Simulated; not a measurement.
Structure data:

```cif
data_structure
_symmetry_space_group_name_H-M 'C 2/m'
_symmetry_Int_Tables_number 12
_cell_length_a 5.9760
_cell_length_b 2.9688
_cell_length_c 4.0219
_cell_angle_alpha 90.000
_cell_angle_beta 119.688
_cell_angle_gamma 90.000
_cell_volume 61.99
loop_
_atom_site_label
_atom_site_type_symbol
_atom_site_symmetry_multiplicity
_atom_site_Wyckoff_symbol
_atom_site_fract_x
_atom_site_fract_y
_atom_site_fract_z
_atom_site_occupancy
Mg1 Mg 2 a 0.00000 0.00000 0.00000 1
O1 O 4 i 0.92879 0.50000 0.28636 1
```

Q: Work out the structure from the coordinates.

A: The material is MgO2. It takes space group C2/m (No. 12) on a base-centred monoclinic lattice. Cell content: 2 Mg, 4 O, that is 2 formula units. Within bonding distance, the neighbour counts come to Mg 6 and O 4.

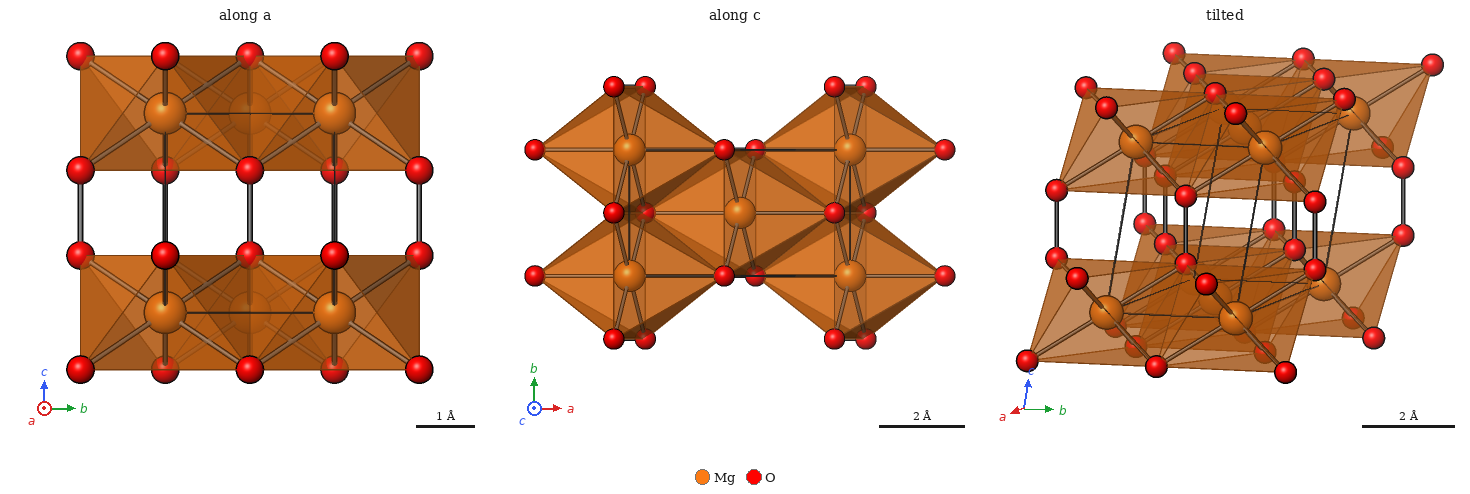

An orthographic polyhedral view of the structure, along the a axis, along the c axis and slightly off an axis. The edges of the conventional unit cell are marked. Some neighbours outside the box are added.

Source of the structure: a structure listed in the Materials Project. The cell was then strained or its atoms displaced on purpose. A calculation with the program used it as input.

Timing: the r2SCAN single point behind this (3 atoms in its input) took 62 s of wall time on one thread of Intel Xeon at 2.5 GHz (Skylake/Cascade Lake), with a peak memory of 0.62 GiB. The command was `dft run input.yaml --threads 1 --pin off --max-ram 2560MiB --backend cpu --events-out ev --progress --plain --runs-dir out`. The host was shared with other jobs. The program was a development build.
